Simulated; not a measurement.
System: Al₃GaN₄, space group P-43m (No. 215).

Starting cell:
```yaml
crystal:
  lattice:
    - [4.40124, 0.00000, 0.00000]
    - [0.00000, 4.40124, 0.00000]
    - [0.00000, 0.00000, 4.40124]
  atoms:
    - { symbol: Al, position: [0.50000, 0.50000, 0.00000] }
    - { symbol: Al, position: [0.50000, 0.00000, 0.50000] }
    - { symbol: Al, position: [0.00000, 0.50000, 0.50000] }
    - { symbol: Ga, position: [0.00000, 0.00000, 0.00000] }
    - { symbol: N, position: [0.74446, 0.74446, 0.25554] }
    - { symbol: N, position: [0.74446, 0.25554, 0.74446] }
    - { symbol: N, position: [0.25554, 0.74446, 0.74446] }
    - { symbol: N, position: [0.25554, 0.25554, 0.25554] }
```

How it was computed, with an electronic-structure code: all atoms of one element of a crystal moved along a line, all else fixed, by plane-wave density functional theory with PAW datasets, free energies less that of the undisturbed cell, pressure positive in compression; scalar-relativistic. Level: r2SCAN, no spin polarisation.

wave cutoff 500 eV; k mesh 6×6×6; occupations Gaussian; smearing width 0.05 eV; k shift (0, 0, 0) (mesh steps); start relaxed; moved element Ga; direction (0.5774, 0.5774, 0.5774) (Cartesian unit vector).

Describe the result: the energy change, force along the direction (sum over moved atoms), pressure and gap on the k mesh against displacement. The displacement takes the values −0.1000, −0.0750, −0.0500, −0.0250, 0.0000, 0.0250, 0.0500, 0.0750, 0.0875, 0.1000 Å.

The energy rises on both sides of the starting structure, which is therefore the lowest of these points. The energy change is 0.0853 eV/cell at displacement −0.1000 Å and 0.1056 eV/cell at 0.1000 Å; the lowest computed point is at displacement 0.0000 Å (0.0000 eV/cell). The force along the direction (sum over moved atoms) falls from 1.62 eV/Å at displacement −0.1000 Å to −2.23 eV/Å at 0.1000 Å, and changes sign near 0.000 Å. The pressure goes from 0.291 GPa at displacement −0.1000 Å to 0.383 GPa at 0.1000 Å, not monotonically, with a low of 0.000 GPa at 0.0000 Å. The gap on the k mesh stays open and runs from 3.487 eV at displacement −0.1000 Å to 3.790 eV at 0.1000 Å, with its largest value, 4.007 eV, at 0.0000 Å.

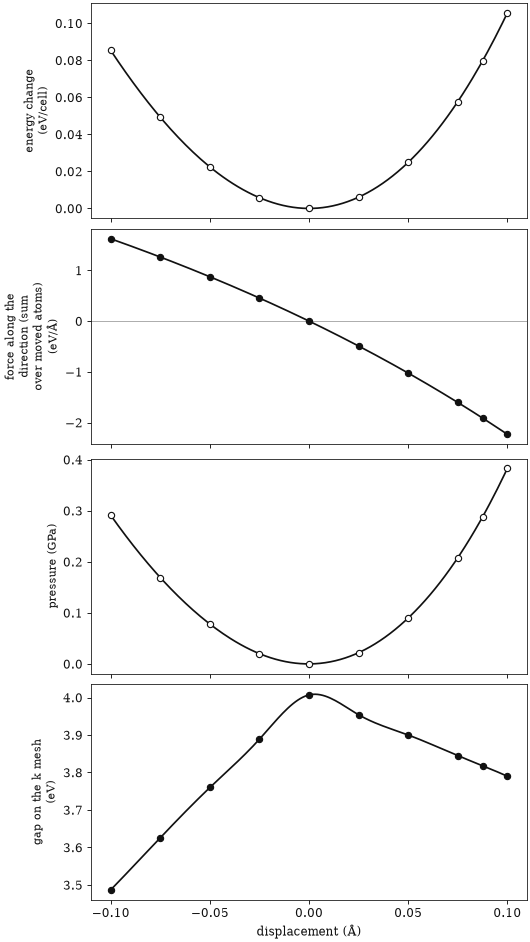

Time and hardware: 10 of the runs behind this (r2SCAN single point; inputs of 8 atoms) took 10 to 14 s of wall time each (median 12 s), on 2 threads of Intel Xeon Platinum 8259CL (Skylake/Cascade Lake). Launch command: `dft run input.yaml --threads 2 --pin off --max-ram 5120MiB --backend cpu --events-out ev --progress --plain --runs-dir out`. The hosts were shared with other jobs. The program was a development build.
